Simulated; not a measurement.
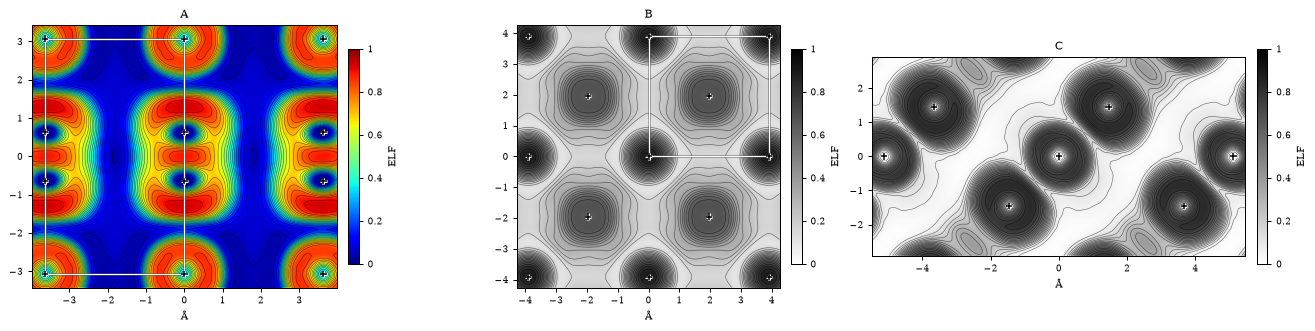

The electron localisation function of 3 systems, each on a plane through atoms (crosses mark nuclei in the plane).

Theory: DFT r2SCAN, scalar-relativistic, plane waves, PAW.

System 1: TaO$_{2}$, the (001) plane of the conventional cell. Space group P4₂/mnm; a structure from a database of computed crystals, not necessarily the ambient phase; changed on purpose from its base cell (strain +0.030 along x and y, +0.030 along z, atoms carried along); computed pressure about −21 GPa in this cell.

```
Ta O
1.0
     5.11750    0.00000    0.00000
     0.00000    5.11750    0.00000
     0.00000    0.00000    2.93109
Ta O
2 4
Direct
  0.00000 0.00000 0.50000
  0.50000 0.50000 0.00000
  0.71557 0.28443 0.50000
  0.28443 0.71557 0.50000
  0.21557 0.21557 0.00000
  0.78443 0.78443 0.00000
```

System 2: YC$_{2}$, the (010) plane of the conventional cell. Space group I4/mmm; changed on purpose from its base cell (volume × 0.97, shape and atoms relaxed); computed pressure about 4 GPa in this cell; computed without spin polarisation.

System 3: MnPt$_{3}$, the (100) plane of the conventional cell. Space group Pm-3m; spin-polarised.

> Which map belongs to which system?

Panel A is system 2, YC$_{2}$: the plane holds Y and C. C–C (1.29 Å): the ELF peaks at about 0.90 between the atoms. Panel B is system 3, MnPt$_{3}$: the plane holds Mn and Pt. Mn–Pt (2.76 Å): the ELF is about 0.30 at the midpoint (no shared electron pair shows on this line). Panel C is system 1, TaO$_{2}$: the plane holds Ta and O. Ta–O (2.06 Å): the ELF peaks at about 0.85 in the valence shell of O, 0.6 Å from its nucleus, and drops to about 0.20 between the two atoms: no localised pair shows between them.

Wall-clock times: r2SCAN single point (2 runs, 4 to 6 atoms), 60 to 86 s each on 2 threads of Intel Xeon at 2.5 GHz (Skylake/Cascade Lake); r2SCAN fixed-volume relaxation (3 atoms), 1.8 min on one thread of Arm Neoverse V2. Launch command of the longest: `dft run input.yaml --threads 1 --pin off --max-ram 2560MiB --backend cpu --events-out ev --progress --plain --runs-dir out`. The times give a sense of scale, and aren't a controlled comparison. The hosts were shared with other jobs. The program was a development build.
